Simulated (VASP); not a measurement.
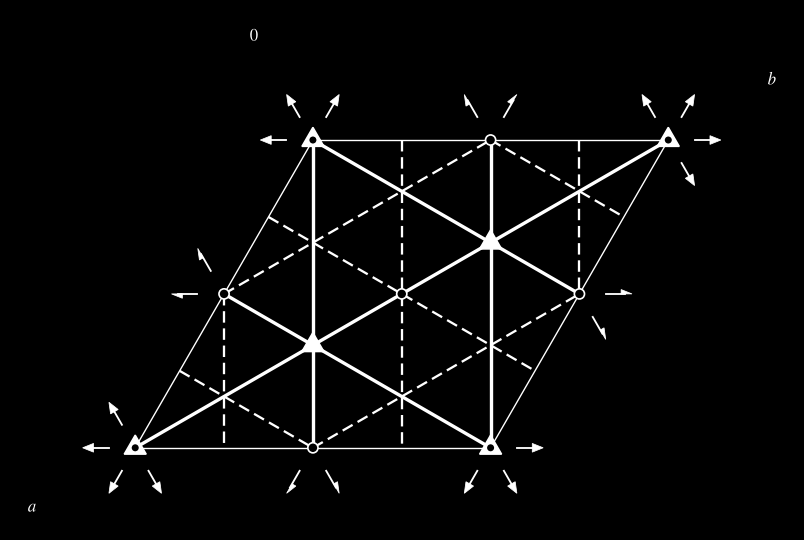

Symmetry elements of a space group, projected down c, computed from the operations of a computed or model structure of composition CrSe2.

Symbols follow the International Tables: origin at the upper left, the third axis towards the viewer; heavy, dashed, dotted, dash-dotted and dash-dot-dot lines are mirror, in-plane glide, out-of-plane glide, diagonal (n; with arrows d) and double (e) glide planes seen edge on; arrows at the rim are 2 (full head) and 2₁ (half head) axes in the plane; the corner sign is a plane parallel to the page; fractions are heights. Handed screw axes carry their printed symbol instead of tails.

**Which space group is it?**

P-3m1 (No. 164); primitive trigonal (hexagonal lattice), point group -3m, 12 general positions a cell.

**List the elements shown.**

−3 axes along c at (0, 0); 3 axes along c at (1/3, 2/3), (2/3, 1/3); inversion centres at (0, 0), (0, 1/2), (1/2, 0), (1/2, 1/2); mirror planes holding c and [1 2 0] or [2 1 0] or [−1 1 0]; in-plane glide planes holding c and [1 2 0] or [2 1 0] or [−1 1 0]; 2 axes along [1 1 0] at height 0; 2 axes along a at height 0; 2 axes along b at height 0; 2₁ axes along [1 1 0] at height 0; 2₁ axes along a at height 0; 2₁ axes along b at height 0. Heights repeat every half period; positions are (a, b) fractions, modulo 1.

The PBE single point behind this (3 atoms in its input) took 2.7 min of wall time on one MPI rank of Intel Xeon Platinum 8488C (Sapphire Rapids). The command was `mpirun -np 1 vasp_std > vasp.out`. The host was shared with other jobs.
